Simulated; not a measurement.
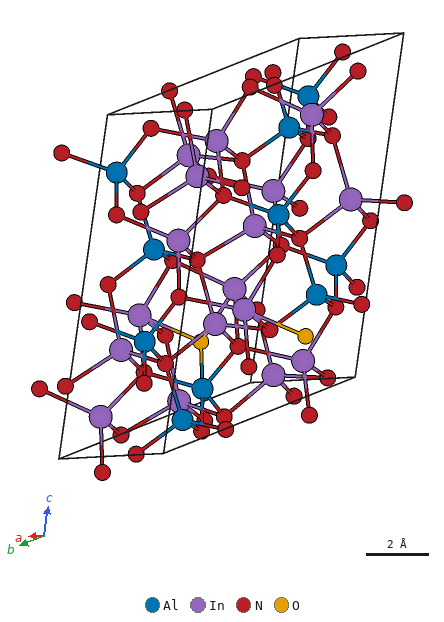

**Figure 1.** The structure as given in the input (ball-and-stick view of the cell of the calculation, seen at an oblique angle; bonded neighbours outside the cell are drawn too). An atom can appear more than once, as a periodic image.

**Single-point calculation of Al₈In₁₆N₂₄O (part 1 of 3)**

The run: single-point calculation of Al₈In₁₆N₂₄O (defect cell, 49 atoms in the cell). Method and program: DFT PBE, scalar-relativistic, plane waves, PAW, spin-polarised.

The structure derives from a Materials Project entry.

What the program printed:
```
Engine: dft, x86_64-unknown-linux-gnu
Pseudopotentials: kind: paw
Pseudopotential: Al, paw, valence charge 3, recommended cutoff 420 eV (normal), Al.paw
Pseudopotential: In, paw, valence charge 13, recommended cutoff 420 eV (normal), In.paw
Pseudopotential: N, paw, valence charge 5, recommended cutoff 420 eV (normal), N.paw
Pseudopotential: O, paw, valence charge 6, recommended cutoff 420 eV (normal), O.paw
Functional definition: PBE
  parameter kappa = 0.804
  parameter beta = 0.06672455060314922
  exchange = pbe_x(kappa = kappa, mu = beta*pi^2/3)
  correlation = pbe_c(beta = beta)
Crystal: 49 atoms, lattice volume = 671.144 Å³
Basis set: ecut = 420 eV, 13103 PW (Γ), exchange–correlation on 120×120×160 points (8 copies of the dense FFT grid, shifted against one another)
Bands: 229, of which v1, the nominal top of the filled ones, is band 179 counted from 1 (178 counted from 0)
Symmetry: 1 space group operations
Space group: P1 (ITA 1), of the structure as read, at distance tolerance 8.8e-5 Å
Magnetic group: BNS 1.1 (UNI 1), of the structure as read, at distance tolerance 8.8e-5 Å
k-points: 8
Non-local potential: Al, projectors of the file, l = 0: 2, l = 1: 2, l = 2: 1
Non-local potential: In, projectors of the file, l = 0: 2, l = 1: 2, l = 2: 2, l = 3: 2
Non-local potential: N, projectors of the file, l = 0: 2, l = 1: 2, l = 2: 1
Non-local potential: O, projectors of the file, l = 0: 2, l = 1: 2, l = 2: 1
PAW form: soft (Blöchl's): semilocal exchange-correlation on the pseudo side does not see the compensation charge
PAW one-centre angular grid: Al, 110 points (default); XC on 64 Gauss nodes
PAW one-centre angular grid: In, 590 points (default); XC on 64 Gauss nodes
PAW one-centre angular grid: N, 110 points (default); XC on 64 Gauss nodes
PAW one-centre angular grid: O, 110 points (default); XC on 64 Gauss nodes
Initial density: superposition of atomic densities (chi_scale 0.1, normalization cell, long waves kept (reshape's long-wave potential 0.43 eV rms))
Starting moments: Σ|m| = 1.4 μB on 7 of 49 sites
Initial wavefunctions: pseudopotential atomic-orbital guess
Functional: x = pbe(κ = 0.804, μ = 0.2195149727645171), c = pbe(β = 0.06672455060314922)
SCF iter   1: F=—  HF=-103683.237724 eV  |F-HF|=—  |Δ(HF+E_count)|=         —  Δρ=5.43e-2 (↑5.12e-2 ↓5.43e-2)  dr2=1.08e2  dr2_m=1.22e-1  M=0.539 μB ∫|m|=0.644 μB  β_m=0.30  ethr=3.10e-3  ⟨swp⟩=6.0  Hψ=13799  notcnv=0  defer=71
preconditioner: auto → Kerker (q_TF=auto, 2.457 Å⁻¹)  [metal: Δε(μ)=0.026 eV  Ē_g=14.854 eV  σ=0.050 eV  W_gap=0.28  n_scr=172 (ndim 8)  ℏωp=27.1 eV  f_vac=0.000  D(μ)=7.64/eV (n_scr^D=32)]
spin=Collinear: Kerker preconditioning applied to the charge; magnetization (m = ρ↑ − ρ↓) channel mixes plain (no charge-response kernel on spin).
SCF iter   2: F=—  HF=-103668.250972 eV  |F-HF|=—  |Δ(HF+E_count)|=    1.50e1  Δρ=2.85e-2 (↑2.71e-2 ↓2.85e-2)  dr2=2.65e1  dr2_m=8.32e-2  M=0.000 μB ∫|m|=0.266 μB  β_m=0.30  ethr=3.10e-3  ⟨swp⟩=3.6  Hψ=7243  notcnv=0  defer=700
preconditioner: auto → Resta (q_TF=auto, 2.457 Å⁻¹)  ε∞=4.4  [insulator: Δε(μ)=0.385 eV  Ē_g=14.766 eV  σ=0.050 eV  W_gap=1.00  n_scr=172 (ndim 8)  ℏωp=27.1 eV  f_vac=0.000  D(μ)=0.00/eV (n_scr^D=0)  ε∞_Penn≈4.4]
spin=Collinear: Resta preconditioning applied to the charge; magnetization (m = ρ↑ − ρ↓) channel mixes plain (no charge-response kernel on spin).
SCF iter   3: F=—  HF=-103663.218153 eV  |F-HF|=—  |Δ(HF+E_count)|=    5.03e0  Δρ=1.60e-2 (↑1.60e-2 ↓1.59e-2)  dr2=7.88e0  dr2_m=4.60e-2  M=0.000 μB ∫|m|=0.213 μB  β_m=0.30  ethr=3.10e-3  ⟨swp⟩=2.0  Hψ=7176  notcnv=0  defer=712
SCF iter   4: F=—  HF=-103661.975078 eV  |F-HF|=—  |Δ(HF+E_count)|=    1.24e0  Δρ=9.94e-3 (↑9.94e-3 ↓9.83e-3)  dr2=2.06e0  dr2_m=2.58e-2  M=0.000 μB ∫|m|=0.172 μB  β_m=0.30  ethr=2.20e-3  ⟨swp⟩=2.3  Hψ=4200  notcnv=0  defer=708
SCF iter   5: F=—  HF=-103661.687137 eV  |F-HF|=—  |Δ(HF+E_count)|=   2.88e-1  Δρ=3.74e-3 (↑3.04e-3 ↓3.74e-3)  dr2=1.95e-1  dr2_m=1.45e-2  M=0.000 μB ∫|m|=0.142 μB  β_m=0.30  ethr=5.74e-4  ⟨swp⟩=3.2  Hψ=5173  notcnv=0  defer=702
SCF iter   6: F=—  HF=-103661.698891 eV  |F-HF|=—  |Δ(HF+E_count)|=   1.18e-2  Δρ=2.05e-3 (↑2.05e-3 ↓1.99e-3)  dr2=5.43e-2  dr2_m=8.41e-3  M=0.000 μB ∫|m|=0.113 μB  β_m=0.30  ethr=5.46e-5  ⟨swp⟩=2.1  Hψ=6755  notcnv=0  defer=696
SCF iter   7: F=—  HF=-103661.723989 eV  |F-HF|=—  |Δ(HF+E_count)|=   2.51e-2  Δρ=1.30e-3 (↑1.30e-3 ↓8.39e-4)  dr2=9.40e-3  dr2_m=4.94e-3  M=0.000 μB ∫|m|=0.091 μB  β_m=0.30  ethr=1.52e-5  ⟨swp⟩=2.5  Hψ=5872  notcnv=0  defer=696
Mixer restart at iter 7: flushing history
spin-set hold released at iteration 7 (site moments contracting): the magnetisation degrees of freedom join the quasi-Newton model from the next iteration; the mixer history was flushed
SCF iter   8: F=—  HF=-103661.725362 eV  |F-HF|=—  |Δ(HF+E_count)|=   1.37e-3  Δρ=7.75e-4 (↑7.55e-4 ↓7.75e-4)  dr2=2.71e-3  dr2_m=2.94e-3  M=0.000 μB ∫|m|=0.074 μB  β_m=0.47  ethr=2.63e-6  ⟨swp⟩=2.0  Hψ=5830  notcnv=0  defer=696
SCF iter   9: F=—  HF=-103661.728110 eV  |F-HF|=—  |Δ(HF+E_count)|=   2.75e-3  Δρ=5.48e-4 (↑5.48e-4 ↓3.86e-4)  dr2=1.71e-3  dr2_m=9.87e-4  M=0.000 μB ∫|m|=0.048 μB  β_m=0.64  ethr=7.58e-7  ⟨swp⟩=2.0  Hψ=4990  notcnv=0  defer=696
SCF iter  10: F=—  HF=-103661.729840 eV  |F-HF|=—  |Δ(HF+E_count)|=   1.73e-3  Δρ=1.03e-4 (↑1.03e-4 ↓1.02e-4)  dr2=1.67e-4  dr2_m=3.38e-5  M=0.000 μB ∫|m|=0.012 μB  β_m=0.69  ethr=4.78e-7  ⟨swp⟩=2.0  Hψ=5831  notcnv=0  defer=696
SCF iter  11: F=—  HF=-103661.729935 eV  |F-HF|=—  |Δ(HF+E_count)|=   9.49e-5  Δρ=5.53e-5 (↑4.52e-5 ↓5.53e-5)  dr2=5.77e-5  dr2_m=5.70e-6  M=-0.000 μB ∫|m|=0.005 μB  β_m=0.70  ethr=4.67e-8  ⟨swp⟩=2.0  Hψ=5832  notcnv=0  defer=696
SCF iter  12: F=—  HF=-103661.729617 eV  |F-HF|=—  |Δ(HF+E_count)|=   3.18e-4  Δρ=2.65e-5 (↑2.65e-5 ↓1.86e-5)  dr2=1.50e-5  dr2_m=8.56e-7  M=-0.000 μB ∫|m|=0.002 μB  β_m=0.67  ethr=1.61e-8  ⟨swp⟩=2.0  Hψ=5931  notcnv=0  defer=696
SCF iter  13: F=—  HF=-103661.729618 eV  |F-HF|=—  |Δ(HF+E_count)|=   7.85e-7  Δρ=1.16e-5 (↑7.19e-6 ↓1.16e-5)  dr2=2.18e-6  dr2_m=1.96e-7  M=-0.000 μB ∫|m|=0.001 μB  β_m=0.64  ethr=4.19e-9  ⟨swp⟩=2.0  Hψ=5081  notcnv=0  defer=696
SCF iter  14: F=—  HF=-103661.729618 eV  |F-HF|=—  |Δ(HF+E_count)|=   1.95e-7  Δρ=3.74e-6 (↑3.46e-6 ↓3.74e-6)  dr2=1.33e-7  dr2_m=5.14e-8  M=-0.000 μB ∫|m|=0.001 μB  β_m=0.71  ethr=6.10e-10  ⟨swp⟩=2.0  Hψ=5629  notcnv=0  defer=696
SCF iter  15: F=—  HF=-103661.729618 eV  |F-HF|=—  |Δ(HF+E_count)|=   8.55e-8  Δρ=1.96e-6 (↑1.73e-6 ↓1.96e-6)  dr2=4.62e-8  dr2_m=1.26e-8  M=-0.000 μB ∫|m|=0.000 μB  β_m=0.74  ethr=2.79e-11  ⟨swp⟩=13.0  Hψ=19870  notcnv=0
SCF iter  16: F=—  HF=-103661.729618 eV  |F-HF|=—  |Δ(HF+E_count)|=   1.69e-8  Δρ=6.49e-7 (↑6.49e-7 ↓5.94e-7)  dr2=6.40e-9  dr2_m=1.00e-9  M=-0.000 μB ∫|m|=0.000 μB  β_m=0.69  ethr=1.29e-11  ⟨swp⟩=3.0  Hψ=9456  notcnv=0
SCF iter  17: F=-103661.729618 eV  HF=-103661.729618 eV  |F-HF|=1.63e-9  |Δ(HF+E_count)|=  4.22e-10  Δρ=3.35e-7 (↑3.22e-7 ↓3.35e-7)  dr2=2.11e-9  dr2_m=2.38e-10  M=-0.000 μB ∫|m|=0.000 μB  ethr=1.79e-12  ⟨swp⟩=2.6  Hψ=6826  notcnv=0
SCF 1 converged in 17 iterations: F = -103661.729618 eV  dr2 = 2.11e-9
  greatest PAW one-centre occupation: 0.986 electrons in one spin orbital (limit 2), on the In atom at site 14 (counted from 0), in its partial waves of l = 2
```

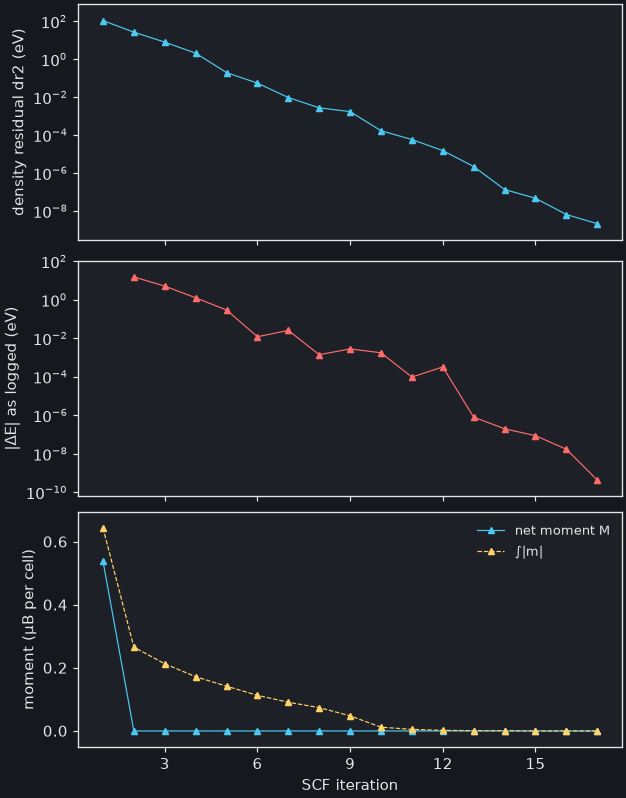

**Figure 2.** Convergence of the self-consistent field: density residual dr2, size of the energy change and magnetic moment against the SCF iteration. The residual falls at every step. The net moment goes from 0.5 to 0.0 μB per cell, and ∫|m| falls to zero.

```
WARN: the starting moments were not kept: the SCF closed with an absolute magnetisation of 3.1e-5 μB, where they sum to 1.4 μB in size (7 sites). That is at most 0.1 of that sum. Measured as dr2_m measures the in/out step, that magnetisation stands 1.8e-10 eV from none, at or under the dr2_threshold of 1.0e-7 eV: it is no larger than a step whose dr2_m would equal this threshold. The system may hold no moment; this SCF shows only that its start led to no more than that. To try another start: raise the starting moments (crystal.atoms[].spin, magnetization.per_species, magnetization.initial_magnetization, or on a non-collinear deck that types none of these the spinor_matrix: blocks that start its atoms; where the total moment is fixed, keep their sum and leave initial_magnetization as it is; typed ones take the place of any that the run laid by itself, positive ones on a crystal's lanthanoids without a Hubbard term where scf.initial_density.shell_occupations: [] is typed) or, if the notice of its spin-set hold's release reads "site moments contracting" or "site moments show no strong build", lengthen the hold (scf.mixing.spin_hold: { on: { confirm: 4 } }). Each may lead to a state that holds a moment. A second SCF, from the converged charge density, with the starting moments and any scf.initial_density.shell_occupations laid on it anew, would have followed, and was not run: the deck does not ask for one (magnetization.retry_lost_moments is false, the default). To let it run, set magnetization.retry_lost_moments: true and run the deck again, where that key's refused combinations let it; where memory then withholds it, that run's warning says so.
SCF converged after 17 iterations
Magnetization: -0.0000 μB (179.0000 up, 179.0000 down)
Absolute magnetization: 0.0000 μB (∫|ρ↑−ρ↓|, with the PAW one-centre terms)
Spin contamination: 0.0000 ħ² per cell (⟨S²⟩ above its minimum at these occupations)
Per-site moments (μB) at R_I (Å): [(-2.0457210541350982e-8, 0.7837763780212397), (-2.9403174718529074e-8, 0.778238708270028), (-4.20656430401569e-8, 0.7829235333394537), (8.60203507311816e-8, 0.8003842903208933), (1.4015961862036447e-8, 0.7656913344983921), (1.1159366422862919e-7, 0.7881040237395551), (-2.4348034524628545e-8, 0.7813985027200824), (-2.1648044910880266e-8, 0.7892474118322744), (2.1500417219556543e-9, 0.8946817028714854), (3.082178001048048e-9, 0.8989620981434839), (4.828044691118383e-9, 0.8913393914752101), (-8.849064464962168e-8, 0.8916465078376847), (2.993366574693966e-9, 0.8990110994373006), (2.2681763858873285e-9, 0.8947153110163946), (-8.994286369983683e-8, 0.891750056208361), (5.793151777229913e-9, 0.8912039101616381), (-8.478382162559983e-10, 0.900162556778116), (-6.103338574711255e-9, 0.8920968784192181), (-3.028470322848325e-8, 0.8885810029457444), (1.0702433319835146e-8, 0.9022575968904472), (-9.918489087170157e-10, 0.9001604236505817), (-6.358410752801157e-9, 0.8920664316335816), (-2.8530712050416275e-8, 0.8881660942138491), (1.1109902804158502e-8, 0.9022147361490237), (3.2162818997270023e-7, 0.7892831013077999), (1.8468449147434017e-10, 0.7850926962450164), (2.828975435113507e-7, 0.788046551808161), (-8.139255453261207e-8, 0.7915951672143801), (3.2440906959361926e-7, 0.7892474118322744), (7.524312498859409e-10, 0.7850901202281921), (2.791419229295773e-7, 0.788173928815709), (-2.624477723998197e-9, 0.7915074390755832), (-9.919893553107501e-9, 0.7848051094794493), (3.8141436060184614e-7, 0.7837763780212397), (-9.21047115773576e-7, 0.8083944884368536), (3.2406566494708614e-8, 0.7871330546134204), (3.8990007835709886e-7, 0.7839360435163458), (-1.1963591645440155e-8, 0.7847991697181865), (3.726011558238688e-8, 0.7871088097979847), (-1.0336057592235896e-6, 0.8085811797885266), (-1.1825700775464323e-6, 0.7656913344983921), (1.5049781220474378e-7, 0.7881040237395551), (7.814063534200575e-8, 0.7838826244562646), (2.777665304886897e-7, 0.7886291490796187), (3.142547984790009e-9, 0.7894985791352357), (-2.185736090034788e-7, 0.794026779489929), (4.595513404129136e-7, 0.7829235333394537), (3.087221947787125e-7, 0.778238708270028), (-7.313823553504665e-8, 0.8164060975269753)]
Free energy (F): -103661.729618 eV
Harris-Foulkes:  -103661.729618 eV  (|F-HF|=1.63e-9)
Internal energy: -103661.729618 eV  (E = F + TS)
E sigma→0 (E₀):  -103661.729618 eV
Entropy (-TS):   -0.000000 eV (-0.000 meV/atom)
Fermi energy:    8.973271 eV
--- Per-component energies (eV) ---
  E_band       = 29.056651
  E_kinetic    = 7402.706694
  E_local      = -23508.559156  (includes V_loc(G=0)·N_el)
  E_nonlocal   = 7131.023238
  E_hartree    = 9097.306333
  E_xc         = -5270.600487
  E_vxc        = -3741.109375  (∫ρ·V_xc dr)
  E_paw        = -73477.994056  (= ΣΔE_a)
  E_vpaw       = -5449.623975  (= ΣTr[D̂ρ^β])
  E_aug_tail   = 0.004970  (compensation charges beyond the density's cutoff)
  E_ewald      = -25035.617154
  E_smearing   = -0.000000  (= −TS)
  E_closure    = 0.000000  (closes the sum)
  Σ components = -103661.729618   (vs F -103661.729618, Δ=0.00e0)
```

The run behind this (49 atoms in its input) took 1.9 min of wall time on 4 threads of AMD EPYC 9R45 (Zen 5), with a peak memory of 4.2 GiB. The command was `dft run input.yaml --threads 4 --pin off --max-ram 10240MiB --backend cpu --events-out ev --progress --plain --runs-dir out`. The host was shared, and the program was a development build.
